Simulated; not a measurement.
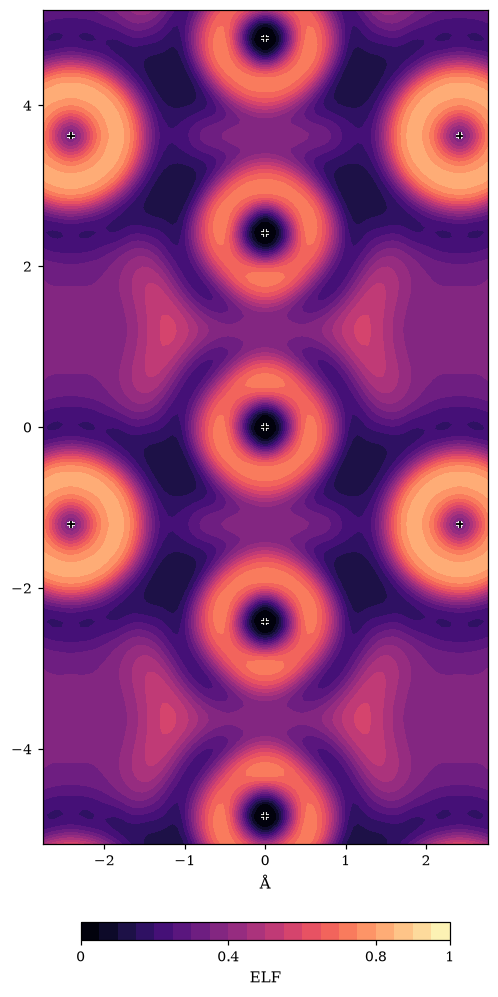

The ELF on a plane through atoms (crosses mark nuclei in the plane).

Theory: DFT PBEsol, scalar-relativistic, plane waves, PAW.

Candidates:
A. W$_{3}$O, a = 4.83 Å, b = 4.83 Å, c = 9.66 Å, α = 90.00°, β = 90.00°, γ = 90.00°. Space group Pm-3n; a structure from a database of computed crystals, not necessarily the ambient phase.
B. Ta$_{2}$Si, a = 6.14 Å, b = 6.14 Å, c = 5.04 Å, α = 90.00°, β = 90.00°, γ = 90.00°. Space group I4/mcm; a structure from a database of computed crystals, not necessarily the ambient phase; changed on purpose from its base cell (all atoms moved at random, sigma 0.02 A a component, cell strained at random, sigma 0.01; relaxed back).
C. InGaP$_{2}$, a = 4.05 Å, b = 4.05 Å, c = 19.90 Å, α = 90.00°, β = 90.00°, γ = 120.00°. Space group R3m; a structure from a database of computed crystals, not necessarily the ambient phase; computed pressure about −3 GPa in this cell.

Q: Which candidate gave the map?

A: Candidate A: W$_{3}$O on the (100) plane of the calculation cell, which holds W and O. W–W (2.42 Å): the ELF is about 0.40 at the midpoint. W–O (2.70 Å): the ELF is about 0.10 at the midpoint: no shared electron pair shows on this line.

Wall-clock times: PBEsol single point (2 runs, 4 to 16 atoms), 31 to 39 s each on 1 to 2 threads; PBEsol cell relaxation (6 atoms), 2.9 min on 2 threads. They ran on various AMD EPYC and Intel Xeon processors. Each time covers all that its run computed. The hosts were shared, so the times are rough. The program was a development build.
